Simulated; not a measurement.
**From Ag to Tl**

System: Ag (I4/mmm, 1 atom in the cell).
Method of run A: DFT PBEsol, scalar-relativistic, plane waves, PAW, no spin polarisation.
System of run B: Tl (I4/mmm, 1 atom in the cell).

On run A: The structure was made by swapping elements on the sites of another compound; it need not be a known phase. On run B: The structure was made by swapping elements on the sites of another compound; it need not be a known phase. It belongs to a series of runs on one base structure; here: Cu -> Tl on all its sites. Text and figures count atoms from 1; the logs count them from 0 in places.

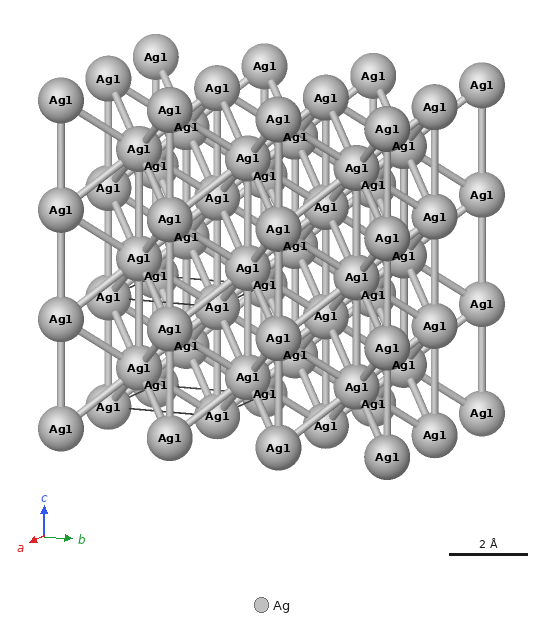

The structure as given in the input (ball-and-stick view of the cell 2 times as large as that of the calculation, set on its symmetry axes, repeated 2 × 3 × 3, seen slightly off an axis; atoms are numbered from 1 in the order of the input). An atom can appear more than once, as a periodic image.

**Input file, run A**
```yaml
crystal:
  lattice:
    - [-1.5400500338, 1.5400500338, 1.4493745225]
    - [1.5400500338, -1.5400500338, 1.4493745225]
    - [1.5400500338, 1.5400500338, -1.4493745225]
  atoms:
    - { symbol: Ag, position: [0.0, 0.0, 0.0] }
basis:
  ecutwfc: 420
kpoints:
  mp_grid: { grid: [8, 8, 8] }
hamiltonian:
  xc: pbesol
scf:
  occupations: { method: gaussian, width: 0.1 }
output:
  forces: true
  stress: true
  eigenvalues: true
```

Command:
```bash
dft run input.yaml --threads 1 --pin off --max-ram 2560MiB --backend cpu --events-out ev --progress --plain --runs-dir out
```

Hardware: 1 thread of Intel Xeon (Granite Rapids), 32 GiB of memory available, shared host.

**Output, shortened to warnings, some set-up lines, iterations and results (run A)**
```
Basis set: ecut = 420 eV, 281 PW (Γ), exchange–correlation on 36×36×36 points (8 copies of the dense FFT grid, shifted against one another)
Symmetry: 16 space group operations
k-points: 59 of 512
Initial density: superposition of atomic densities (neutral atoms: chi_scale 0, normalization atom), corrected by the library's trained network
[...]
SCF iter   1: F=—  HF=-7521.861845 eV  |F-HF|=—  |Δ(HF+E_count)|=         —  Δρ=1.19e-2  dr2=1.69e-2  ethr=1.77e-3  ⟨swp⟩=4.6  Hψ=4094  notcnv=0
SCF iter   2: F=—  HF=-7521.856278 eV  |F-HF|=—  |Δ(HF+E_count)|=   5.57e-3  Δρ=4.59e-3  dr2=1.66e-3  ethr=8.87e-5  ⟨swp⟩=2.7  Hψ=1959  notcnv=0  defer=20
SCF iter   3: F=—  HF=-7521.855708 eV  |F-HF|=—  |Δ(HF+E_count)|=   5.69e-4  Δρ=1.12e-3  dr2=5.14e-5  ethr=8.73e-6  ⟨swp⟩=2.2  Hψ=1183  notcnv=0  defer=20
SCF iter   4: F=—  HF=-7521.855686 eV  |F-HF|=—  |Δ(HF+E_count)|=   2.21e-5  Δρ=1.70e-4  dr2=3.52e-6  ethr=2.71e-7  ⟨swp⟩=2.4  Hψ=1268  notcnv=0  defer=20
SCF iter   5: F=-7521.855685 eV  HF=-7521.855685 eV  |F-HF|=9.17e-9  |Δ(HF+E_count)|=   9.96e-7  Δρ=1.38e-5  dr2=1.70e-8  ethr=1.85e-8  ⟨swp⟩=2.2  Hψ=1106  notcnv=0  defer=20
SCF iter   6: F=-7521.855685 eV  HF=-7521.855685 eV  |F-HF|=8.73e-11  |Δ(HF+E_count)|=   1.42e-9  Δρ=1.09e-6  dr2=1.32e-10  ethr=8.94e-11  ⟨swp⟩=2.7  Hψ=2759  notcnv=0
SCF 1 converged in 6 iterations: F = -7521.855685 eV  dr2 = 1.32e-10
SCF converged after 6 iterations
Free energy (F): -7521.855685 eV
Harris-Foulkes:  -7521.855685 eV  (|F-HF|=8.73e-11)
Internal energy: -7521.849866 eV  (E = F + TS)
E sigma→0 (E₀):  -7521.852776 eV
Entropy (-TS):   -0.005819 eV (-5.819 meV/atom)
Fermi energy:    22.875368 eV
--- Per-component energies (eV) ---
  E_band       = -146.223781
  E_kinetic    = 531.717288
  E_local      = -1852.489937  (includes V_loc(G=0)·N_el)
  E_nonlocal   = 81.876898
  E_hartree    = 870.276996
  E_xc         = -185.948395
  E_vxc        = -237.418491  (∫ρ·V_xc dr)
  E_paw        = -3834.178029  (= ΣΔE_a)
  E_vpaw       = -410.463201  (= ΣTr[D̂ρ^β])
  E_aug_tail   = 0.000304  (compensation charges beyond the density's cutoff)
  E_ewald      = -3133.427730
  E_core_change = 0.322739  (= ΣΔE_core)
  E_smearing   = -0.005819  (= −TS)
  E_closure    = 0.000000  (closes the sum)
  Σ components = -7521.855685   (vs F -7521.855685, Δ=0.00e0)
--- Forces (eV/Å), atoms counted from 1 ---
  atom   1  Ag     0.00000000     0.00000000     0.00000000
  max |Σ_I F_I| component: 1.48e-31 eV/Å
--- Stress (GPa, compression-positive) ---
       40.863546       0.000000      -0.000000
        0.000000      40.863546       0.000000
        0.000000       0.000000      40.421027
  P = ⅓ Tr σ = 40.7160 GPa (407.160 kbar)
```

The input of run B differs as follows (lines with − go, lines with + come):
```diff
-    - { symbol: Ag, position: [0.0, 0.0, 0.0] }
+    - { symbol: Tl, position: [0.0, 0.0, 0.0] }
```

How does run B compare with run A?

The total energies belong to different systems, so their difference says nothing on which is more stable or more accurate. The pressure goes from 40.72 to 197.04 GPa. The number of SCF iterations is the same.

**Output, shortened to warnings, some set-up lines, iterations and results (run B)**
```
Basis set: ecut = 420 eV, 281 PW (Γ), exchange–correlation on 36×36×36 points (8 copies of the dense FFT grid, shifted against one another)
Symmetry: 16 space group operations
k-points: 59 of 512
Initial density: superposition of atomic densities (neutral atoms: chi_scale 0, normalization atom), corrected by the library's trained network
[...]
SCF iter   1: F=—  HF=-11291.415375 eV  |F-HF|=—  |Δ(HF+E_count)|=         —  Δρ=7.21e-3  dr2=4.41e-3  ethr=1.77e-3  ⟨swp⟩=5.5  Hψ=4142  notcnv=0
SCF iter   2: F=—  HF=-11291.414732 eV  |F-HF|=—  |Δ(HF+E_count)|=   6.43e-4  Δρ=3.62e-3  dr2=7.56e-4  ethr=3.39e-5  ⟨swp⟩=1.9  Hψ=1375  notcnv=0
SCF iter   3: F=—  HF=-11291.414802 eV  |F-HF|=—  |Δ(HF+E_count)|=   7.05e-5  Δρ=6.46e-4  dr2=3.25e-5  ethr=5.82e-6  ⟨swp⟩=1.0  Hψ=623  notcnv=0
SCF iter   4: F=—  HF=-11291.414813 eV  |F-HF|=—  |Δ(HF+E_count)|=   1.02e-5  Δρ=4.01e-5  dr2=5.61e-8  ethr=2.50e-7  ⟨swp⟩=2.5  Hψ=997  notcnv=0
SCF iter   5: F=-11291.414813 eV  HF=-11291.414813 eV  |F-HF|=8.73e-11  |Δ(HF+E_count)|=   5.83e-8  Δρ=4.99e-6  dr2=1.35e-9  ethr=4.31e-10  ⟨swp⟩=2.2  Hψ=882  notcnv=0
SCF iter   6: F=-11291.414813 eV  HF=-11291.414813 eV  |F-HF|=7.28e-12  |Δ(HF+E_count)|=  1.42e-10  Δρ=4.49e-7  dr2=7.62e-12  ethr=1.04e-11  ⟨swp⟩=3.7  Hψ=2610  notcnv=0
SCF 1 converged in 6 iterations: F = -11291.414813 eV  dr2 = 7.62e-12
SCF converged after 6 iterations
Free energy (F): -11291.414813 eV
Harris-Foulkes:  -11291.414813 eV  (|F-HF|=7.28e-12)
Internal energy: -11291.412323 eV  (E = F + TS)
E sigma→0 (E₀):  -11291.413568 eV
Entropy (-TS):   -0.002489 eV (-2.489 meV/atom)
Fermi energy:    26.898223 eV
--- Per-component energies (eV) ---
  E_band       = 182.414197
  E_kinetic    = 352.903972
  E_local      = -422.623203  (includes V_loc(G=0)·N_el)
  E_nonlocal   = 322.015618
  E_hartree    = 179.298693
  E_xc         = -237.417188
  E_vxc        = -153.441170  (∫ρ·V_xc dr)
  E_paw        = -10018.732985  (= ΣΔE_a)
  E_vpaw       = -275.038488  (= ΣTr[D̂ρ^β])
  E_aug_tail   = 0.000034  (compensation charges beyond the density's cutoff)
  E_ewald      = -1466.895530
  E_core_change = 0.038265  (= ΣΔE_core)
  E_smearing   = -0.002489  (= −TS)
  E_closure    = -0.000000  (closes the sum)
  Σ components = -11291.414813   (vs F -11291.414813, Δ=0.00e0)
--- Forces (eV/Å), atoms counted from 1 ---
  atom   1  Tl     0.00000000     0.00000000     0.00000000
  max |Σ_I F_I| component: 3.94e-31 eV/Å
--- Stress (GPa, compression-positive) ---
      195.990566       0.000000       0.000000
        0.000000     195.990566      -0.000000
       -0.000000      -0.000000     199.125924
  P = ⅓ Tr σ = 197.0357 GPa (1970.357 kbar)
```

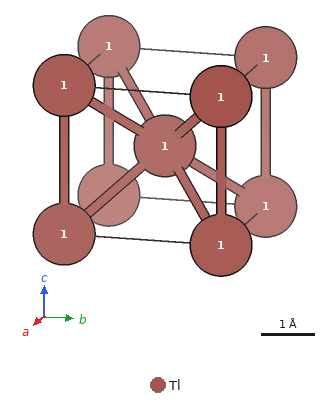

The input structure of run B (ball-and-stick view of the cell 2 times as large as that of the calculation, set on its symmetry axes, seen slightly off an axis; atoms are numbered from 1 in the order of the input). An atom can appear more than once, as a periodic image.

**The two runs side by side**

| quantity | run A | run B |
| --- | --- | --- |
| outcome | converged | converged |
| free energy per atom (eV) | −7521.8557 | −11291.4148 |
| energy per atom, smearing taken to zero (eV) | −7521.8528 | −11291.4136 |
| gap on the mesh (eV) | 0.00 | 0.00 |
| pressure (GPa) | 40.72 | 197.04 |
| largest force (eV/Å) | 0.000 | 0.000 |
| SCF iterations | 6 | 6 |
| irreducible k-points | 59 | 59 |
| plane waves at Γ | 281 | 281 |

For run A: The cell is under a pressure of 41 GPa at this level, so it is not at its volume of zero pressure. For run B: Spin–orbit coupling is left out, which matters for Tl. The cell is under a pressure of 197 GPa at this level, so it is not at its volume of zero pressure.

Timing: of two timed runs behind this (PBEsol single point), the shorter needed 0.47 s of wall time and the longer 0.5 s, on one thread of Intel Xeon 6975P-C (Granite Rapids). The machines were shared, so the times are rough. The program was a development build.
